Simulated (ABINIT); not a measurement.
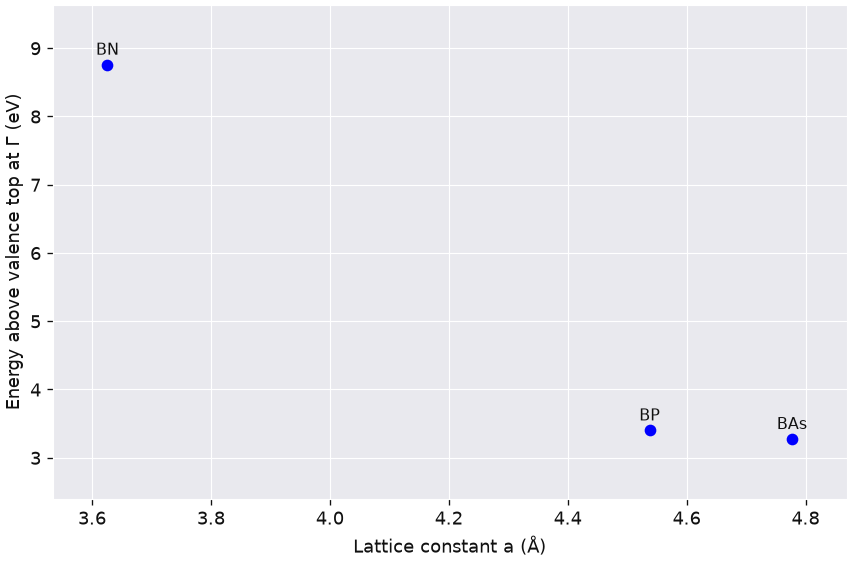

Lowest conduction level at Γ, counted from the valence-band top at Γ, for three zincblende crystals against the lattice constant, each in its database cell. All by ABINIT with PBE, without spin-orbit coupling, no moments; potentials: JTH PAW PBE v2.0.

> How does the value at Γ change from N to As?

BN 8.76, BP 3.40 and BAs 3.27 eV: it falls at each step to the heavier element.

```
compound  a (Å)    k mesh  Γ (eV)  smallest gap found (eV)
      BN  3.626  13×13×13    8.76                     4.52
      BP  4.538  10×10×10    3.40                     1.24
     BAs  4.777  10×10×10    3.27                     1.18
```

LDA, GGA and most meta-GGA functionals understate gaps. The usual form of BN is layered hexagonal. BAs: spin-orbit coupling is left out, which matters for As. The cells aren't all at rest for this functional, so they lie at different pressures. In BN, BP and BAs the smallest gap lies off the points plotted.

Time and hardware: 3 timed runs behind this (PBE single point; inputs of 2 atoms) took 8.7 to 15 s of wall time each, on one thread of various AMD EPYC, Arm Neoverse and Intel Xeon processors. Launch command: `abinit run.abi > log 2>&1`. The hosts were shared, so the times are rough.
